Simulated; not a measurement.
TiH2

The calculation's input:

```
crystal:
  lattice:
    - [0.0, 2.2158, 2.2158]
    - [2.2158, 0.0, 2.2158]
    - [2.2158, 2.2158, 0.0]
  atoms:
    - { symbol: Ti, position: [0.0, 0.0, 0.0] }
    - { symbol: H, position: [0.25, 0.25, 0.25] }
    - { symbol: H, position: [0.75, 0.75, 0.75] }
basis:
  ecutwfc: 500
kpoints:
  mp_grid: { grid: [18, 18, 18] }
hamiltonian:
  xc: r2scan
scf:
  occupations: { method: gaussian, width: 0.15 }
output:
  forces: true
  stress: true
  eigenvalues: true
  write_density: true
  write_potential: true
  elf: true
  volumetric_format: npy
```

Launched as:

```sh
dft run input.yaml --threads 1 --pin off --max-ram 1228MiB --backend cpu --events-out ev --progress --plain --runs-dir out
```

Below, planes, directions and counts refer to the conventional cell (a = 4.43 Å, b = 4.43 Å, c = 4.43 Å, α = 90.00°, β = 90.00°, γ = 90.00°).

Space group Fm-3m; computed pressure about −3 GPa in this cell; computed without spin polarisation.

The calculation used an electronic-structure code, DFT r2SCAN, scalar-relativistic, plane waves, PAW.

Q: What will maps of the valence pseudo-density and electron localisation function show?

A: Ti–H (1.92 Å): ρ is about 0.45 e/Å³ halfway; the ELF climbs to about 1 towards the hydrogen.

Q: Does the calculation make it a metal, or give it a gap?

A: It has no gap at the Fermi level at this level of theory.

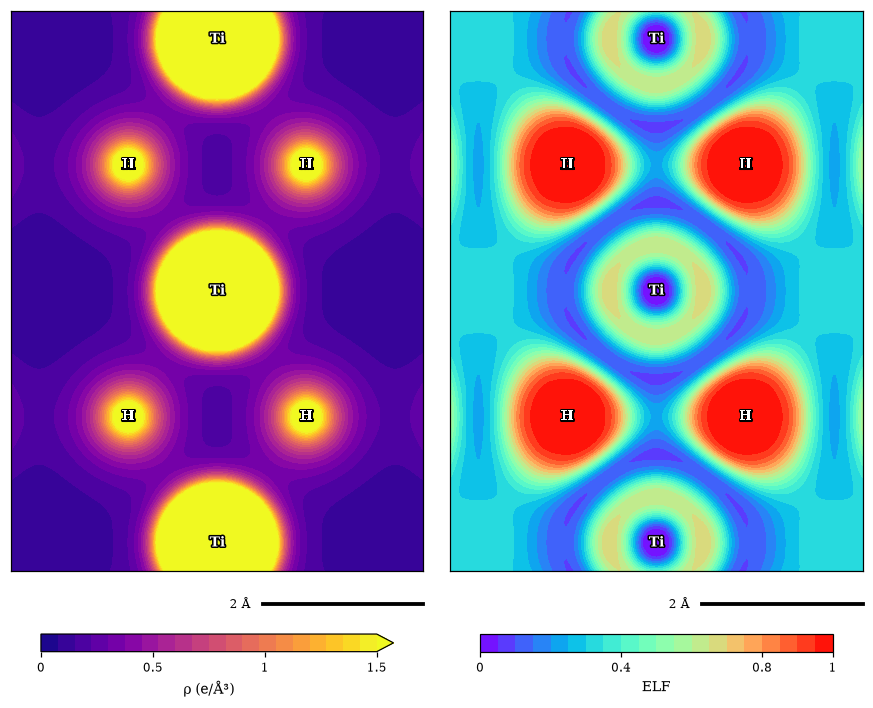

Computed valence pseudo-density and electron localisation function on the (101) plane of the conventional cell, in this order. 

Time and hardware: the r2SCAN single point behind this (3 atoms in its input) took 7.9 s of wall time on one thread (processor not recorded). The program was a development build.
